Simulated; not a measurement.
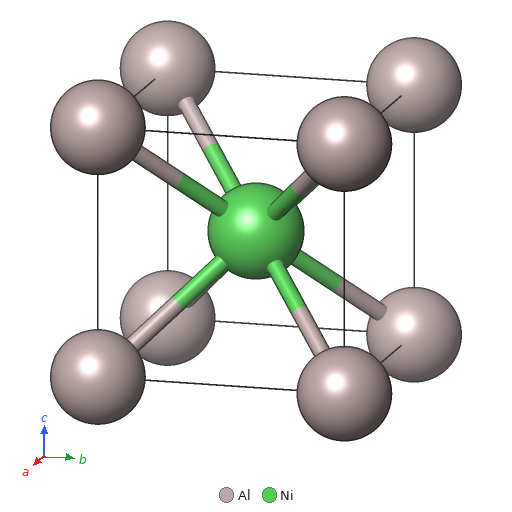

System: AlNi, space group P4/mmm (No. 123). The picture shows the cell.

Structure:
```xyz
2
Lattice="2.0224 -2.0222 0.0000 2.0224 2.0222 0.0000 0.0000 0.0000 2.8700" Properties=species:S:1:pos:R:3 pbc="T T T"
Al    0.0000    0.0000    0.0000
Ni    2.0224    0.0000    1.4350
```

Computed with an electronic-structure code: homogeneous strain of a crystal along one Voigt pattern with engineering shear, fractional coordinates fixed, by plane-wave density functional theory with PAW datasets, free energies less that of the undisturbed cell; scalar-relativistic. Level: r2SCAN, no spin polarisation.

```csv
setting,value
wave cutoff,500 eV
k mesh,20×20×20
occupations,Gaussian
smearing width,0.15 eV
k shift,"(0, 0, 0) (mesh steps)"
start,relaxed
strain pattern,"(0, 1, 0, 0, 0, 0) (xx yy zz yz xz xy with engineering shear)"
```

Describe the result: the energy change against strain. The strain takes the values −0.1500, −0.0750, 0.0000, 0.0375, 0.1125.

The energy rises on both sides of the starting structure, which is therefore the lowest of these points. The energy change is 361 meV/atom at strain −0.1500 and 115 meV/atom at 0.1125; the lowest computed point is at strain 0.0000 (0 meV/atom).

```
 strain  energy change (meV/atom)
-0.1500                       361
-0.0750                        79
 0.0000                         0
 0.0375                        15
 0.1125                       115
```

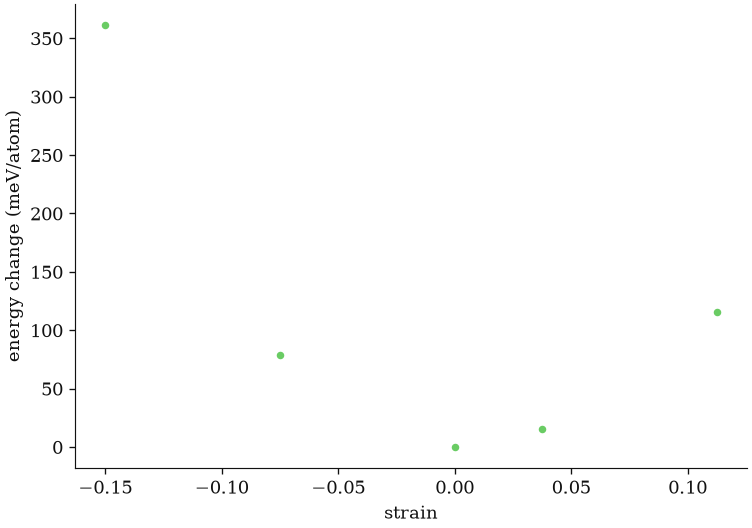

Note: no spin polarisation, a magnetic state may lie lower.

Timing: 5 of the runs behind this (r2SCAN single point; inputs of 2 atoms) needed 2.9 to 4 min of wall time each (median 3.4 min), on one thread of AMD EPYC (Zen 3). Launch command: `dft run input.yaml --threads 1 --pin off --max-ram 2560MiB --backend cpu --events-out ev --progress --plain --runs-dir out`. The hosts were shared, and the program was a development build.
